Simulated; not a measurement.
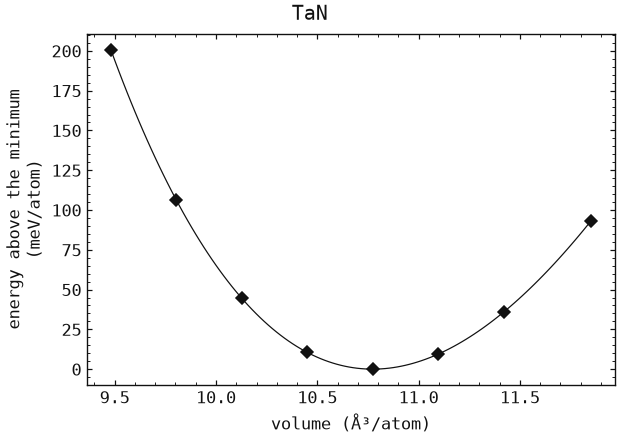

The figure shows the energy above the minimum against volume for TaN, space group Fm-3m (No. 225).

Starting cell:
```
Ta N
1.0
     0.00000    2.20863    2.20863
     2.20863    0.00000    2.20863
     2.20863    2.20863    0.00000
Ta N
1 1
Direct
  0.50000 0.50000 0.50000
  0.00000 0.00000 0.00000
```

How it was computed, with an electronic-structure code: third-order Birch-Murnaghan fit to density functional energies at scaled volumes of the given relaxed cell, shape and atoms relaxed at each volume (as far as symmetry leaves them free); energies count from the fitted minimum; plane waves with PAW datasets, Γ-centred k mesh. Level: PBE, no spin polarisation.

- wave cutoff: 420 eV
- k mesh: 16×16×16
- occupations: Gaussian
- smearing width: 0.1 eV

From this curve and the settings, what does the calculation give for the pressure at the same points?

The pressure falls from 55.86 GPa at volume 9.481 Å³/atom to −25.38 GPa at 11.851 Å³/atom, and changes sign near 10.77 Å³/atom.

| volume (Å³/atom) | pressure (GPa) |
| --- | --- |
| 9.481 | 55.86 |
| 9.804 | 38.28 |
| 10.127 | 23.38 |
| 10.451 | 10.73 |
| 10.774 | 0.00 |
| 11.097 | −9.12 |
| 11.420 | −16.86 |
| 11.851 | −25.38 |

Wall-clock times with 2 atoms in the input, where recorded: PBE single point (7 runs), 3.4 to 5.2 s each on one thread of Arm Neoverse V1; PBE cell relaxation, 5.5 s on 2 threads of Arm Neoverse V2. The times give a sense of scale, and aren't a controlled comparison. The hosts were shared, and the program was a development build.
